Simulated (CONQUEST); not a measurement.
HfO2: density-of-states run

The run: density-of-states run of HfO2 (P1, 6 atoms in the cell). Method and program: Kohn-Sham DFT of a periodic cell, PBE, PseudoDojo NC PBE, no spin polarisation (CONQUEST 1.3).

The structure derives from a Materials Project entry. It belongs to a series of runs on one base structure; here: atoms moved at random by about 0.15 A.

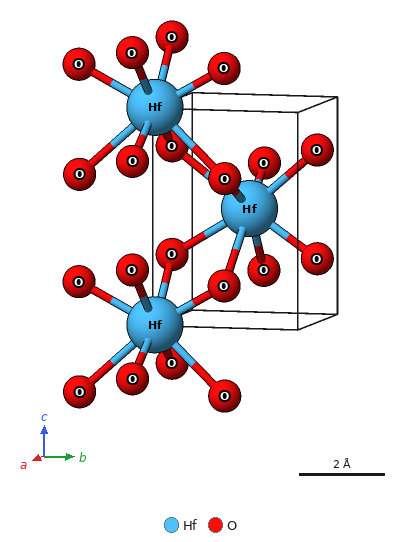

Fig. 1: The input geometry (ball-and-stick view of the cell of the calculation, seen slightly off an axis; bonded neighbours outside the cell are drawn too).

Input
```
IO.Title HfO2
IO.Coordinates coords.dat
IO.FractionalAtomicCoords T
IO.Iprint 2
IO.Iprint_init 1
General.NumberOfSpecies 2
General.PseudopotentialType hamann
AtomMove.TypeOfRun static
AtomMove.FullStress T
Grid.GridCutoff 100
DM.SolutionMethod diagon
Diag.MPMesh T
Diag.GammaCentred T
Diag.MPMeshX 6
Diag.MPMeshY 6
Diag.MPMeshZ 5
Diag.kT 0.00099223
minE.SCTolerance 1e-6
SC.MaxIters 100
IO.AtomChargeOutput T
IO.writeDOS T
IO.write_proj_DOS T
IO.DumpChargeDensity T
IO.DumpTotPot T
%block ChemicalSpeciesLabel
1 178.490 Hf
2 16.000 O
%endblock
```

Machine: 1 thread of Intel Xeon @ 2.50GHz (Skylake/Cascade Lake), 16 GiB of memory available, shared host.

Launched with:
```bash
Conquest, then PostProcessCQ with the Process lines added to Conquest_input
```

The program's output
```
Simulation cell dimensions:     6.7237 a0 x     6.7237 a0 x     9.7734 a0

      Atomic coordinates (a0)
         Atom         X         Y         Z  Species
            1    6.6296    0.0791    0.0337        1
            2    3.2079    3.5236    4.9997        1
            3    3.4887    0.0194    7.7513        2
            4    0.1298    3.3740    6.7203        2
            5    6.7218    3.3126    1.8814        2
            6    3.2180    6.6683    2.8349        2

         Monkhorst-Pack mesh:   6 x   6 x   5 gamma-centred
        This calculation includes non-local pseudopotentials,
         with a maximum core radius of      8.28664387

    Job title: HfO2
    Job to be run: static calculation

    Ground state search:
      Support functions represented with PAO basis
      1:1 PAO to SF mapping
      Non-spin-polarised electrons
      Solving for the K matrix using diagonalisation
      Using Fermi-Dirac smearing

    Integration grid size:     32 x   32 x   48

    Integration grid spacing:  0.210 a0 x 0.210 a0 x 0.204 a0

    Number of species:  2
    --------------------------------------------------------
    |   #  mass (au)  Charge (e)  SF Rad (a0)  NSF  Label  |
    --------------------------------------------------------
    |   1    178.490      12.000        8.615   16  Hf     |
    |   2     16.000       6.000        5.253    8  O      |
    --------------------------------------------------------
          SCF tolerance:                 0.00000100
          SCF iterations:               100

    The functional used will be GGA PBE96

           radial cut-off to be used is taken to be max PAO cut-off radius for this species:    8.286644

           greatest ang. mom. for making density from PAOs:  2

           radial cut-off to be used is taken to be max PAO cut-off radius for this species:    4.914330

           greatest ang. mom. for making density from PAOs:  1
    Minimum blocs/proc is      768. Maximum blocs/proc is      768
    set_atom_dens: In set_atomic_density, electrons :      48.000000000000
 matrix_size & matrix_size_padH =           64          64

    Screened ion int: energy:    -126.489480892888 Ha

    new_SC_potl: Starting.  Tolerance:  0.10000E-05

    PulayMixSC: Starting Pulay mixing, A_up =  0.500 A_dn =  0.500
    PulayMixSC: Spin non-polarised calculation.
          Harris-Foulkes Energy            :      -179.576606036935686 Ha
          (TS=0 as O(N) or entropic contribution is negligible)
          DFT Total Energy                 :      -178.838380091159706 Ha
          Total number of electrons        :        48.000000000000178
    PulayMixSC: Pulay iteration     1 residual:              0.87140E-02
          Harris-Foulkes Energy            :      -179.364387017060210 Ha
          (TS=0 as O(N) or entropic contribution is negligible)
          DFT Total Energy                 :      -179.175377939473265 Ha
          Total number of electrons        :        48.000012543837975
    PulayMixSC: Pulay iteration     2 residual:              0.55578E-02
          Harris-Foulkes Energy            :      -179.308047934660010 Ha
          (TS=0 as O(N) or entropic contribution is negligible)
          DFT Total Energy                 :      -179.306971777889032 Ha
          Total number of electrons        :        48.000019576788254
    PulayMixSC: Pulay iteration     3 residual:              0.10435E-02
          Harris-Foulkes Energy            :      -179.309392270546169 Ha
          (TS=0 as O(N) or entropic contribution is negligible)
          DFT Total Energy                 :      -179.302642219308950 Ha
          Total number of electrons        :        48.000031350079141
    PulayMixSC: Pulay iteration     4 residual:              0.78837E-03
          Harris-Foulkes Energy            :      -179.307808216483807 Ha
          (TS=0 as O(N) or entropic contribution is negligible)
          DFT Total Energy                 :      -179.307093778009715 Ha
          Total number of electrons        :        48.000032393764592
    PulayMixSC: Pulay iteration     5 residual:              0.24220E-03
          Harris-Foulkes Energy            :      -179.307572510891362 Ha
          (TS=0 as O(N) or entropic contribution is negligible)
          DFT Total Energy                 :      -179.307525848610368 Ha
          Total number of electrons        :        48.000031719139223
    PulayMixSC: Pulay iteration     6 residual:              0.57996E-04
          Harris-Foulkes Energy            :      -179.307552823162268 Ha
          (TS=0 as O(N) or entropic contribution is negligible)
          DFT Total Energy                 :      -179.307550798514512 Ha
          Total number of electrons        :        48.000031556075008
    PulayMixSC: Pulay iteration     7 residual:              0.15404E-04
          Harris-Foulkes Energy            :      -179.307552383904067 Ha
          (TS=0 as O(N) or entropic contribution is negligible)
          DFT Total Energy                 :      -179.307551975389913 Ha
          Total number of electrons        :        48.000031555632731
    PulayMixSC: Pulay iteration     8 residual:              0.74681E-05
          Harris-Foulkes Energy            :      -179.307552255259850 Ha
          (TS=0 as O(N) or entropic contribution is negligible)
          DFT Total Energy                 :      -179.307552253403060 Ha
          Total number of electrons        :        48.000031566429627
    PulayMixSC: Pulay iteration     9 residual:              0.13854E-05
          Harris-Foulkes Energy            :      -179.307552256673233 Ha
          (TS=0 as O(N) or entropic contribution is negligible)
          DFT Total Energy                 :      -179.307552256577821 Ha
          Total number of electrons        :        48.000031568702333
    PulayMixSC: Pulay iteration    10 residual:              0.74245E-06
    PulayMixSC: Reached SCF tolerance of  0.74245E-06 after     10 iterations
      | Number of electrons      =        48.000032
      |* band energy as 2Tr[K.H] =       -43.284263738317158 Ha
      |  screened ion-ion energy =      -126.489480892887698 Ha
      |  Ha correction           =        -1.326276572758159 Ha
      |  XC correction           =        -8.207542372350359 Ha
      |* Harris-Foulkes energy   =      -179.307552256673233 Ha
      |* DFT total energy        =      -179.307552256577821 Ha
      |  estimated accuracy      =        -0.000000000095412 Ha
    get_E_and_F: Change in energy during last step of electronic optimisation: -0.14134E-08

    BIBLIOGRAPHY: Please consider citing the following references in the conquest.bib file

    CONQUEST:         Bowler2002pt, Miyazaki2004, Nakata2020
    Basis:            Bowler2019
    DM:               Bowler:2006xr
    Pseudopotentials: Hamann2013, Bowler2019
    XC functional:    Perdew1996
```

File coords.dat
```
    6.7236820798     0.0000000000     0.0000000000
    0.0000000000     6.7236820798     0.0000000000
    0.0000000000     0.0000000000     9.7734012415
6
  0.9860070000   0.0117570000   0.0034470000 1 T T T
  0.4771040000   0.5240590000   0.5115660000 1 T T T
  0.5188660000   0.0028850000   0.7931030000 2 T T T
  0.0193040000   0.5018040000   0.6876150000 2 T T T
  0.9997270000   0.4926820000   0.1925050000 2 T T T
  0.4786110000   0.9917580000   0.2900650000 2 T T T
```

File PostProcessCQ.log
```
CONQUEST charge density conversion and STM image simulation

D. R. Bowler (UCL) and A. Nakata (NIMS)

  Creating projected density of states (pDOS); also generating DOS

  Calculating density of states (DOS)
    Reading k-points from eigenvalues file, not setting from input file
    Fermi level:     -0.17842 Ha   (=    -4.855 eV)
  Reading bands between   -0.100E+13Ha and    0.100E+13Ha
  Bands     1 to    64 were written out by CONQUEST
  DOS lower limit set by user:     -0.62840 Ha
  DOS upper limit set by user:      0.17160 Ha
  Sigma set by user:     0.002000 Ha
  Dividing DOS into   501 bins of width     0.001632 Ha
 iDOS_low is    12.000000021600334
  DOS between      -0.636 Ha and Ef integrates to       24.000 electrons
  DOS between      -0.636 Ha and       0.180 Ha integrates to       46.739 electrons

  Calculating projected density of states (DOS)
    Resolving in l
    Producing pDOS for all atoms in cell
  Opening block file: hilbert_make_blk.dat
  Original run on        1 processors
  Results of integrating pDOS between      -0.636 and       0.180 Ha (electrons per atom).
       Atom       Total        l=0        l=1        l=2
          1       1.912      0.243      0.064      1.606
          2       1.924      0.243      0.069      1.613
          3       5.068      0.018      5.050      0.000
          4       5.011      0.021      4.990      0.000
          5       5.025      0.021      5.004      0.000
          6       5.058      0.021      5.038      0.000
  Integrated pDOS:      24.000 electrons
```

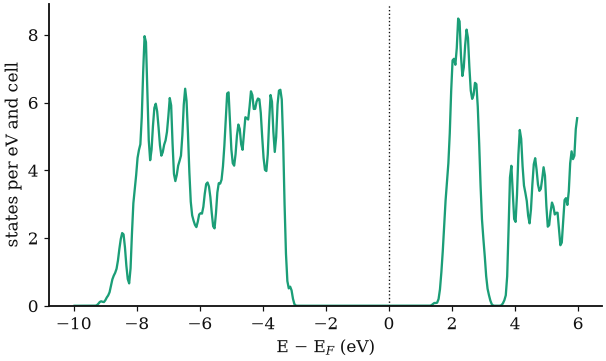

Fig. 2: Density of states from the levels on the mesh of the run, whose fine structure reflects that mesh, with energies from the Fermi level of the run. At the top of the window the curve may fall because the computed bands end.

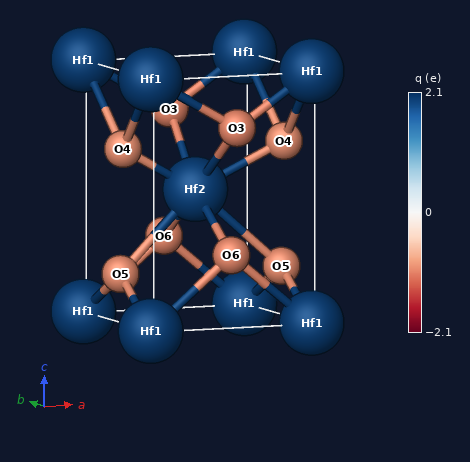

Fig. 3: Mulliken charges, as the colour of each atom (ball-and-stick view of the cell of the calculation, seen slightly off an axis; atoms are numbered from 1 in the order of the input). By element: Hf +1.94 to +1.96 and O −1.00 to −0.95 e.

Key numbers

| quantity | value |
| --- | --- |
| outcome | converged |
| space group (tolerance 0.01 Å) | P1 (1) |
| electrons treated | 48 |
| free energy | −4879.2071 eV |
| Fermi energy of the self-consistent step | −4.855 eV |
| gap on the k-point mesh | 4.55 eV |
| wall time | 3 min |
| peak memory | 0.42 GiB |

Notes

Points of doubt noted for this run: small atomic basis. Spin–orbit coupling is left out, which matters for Hf.
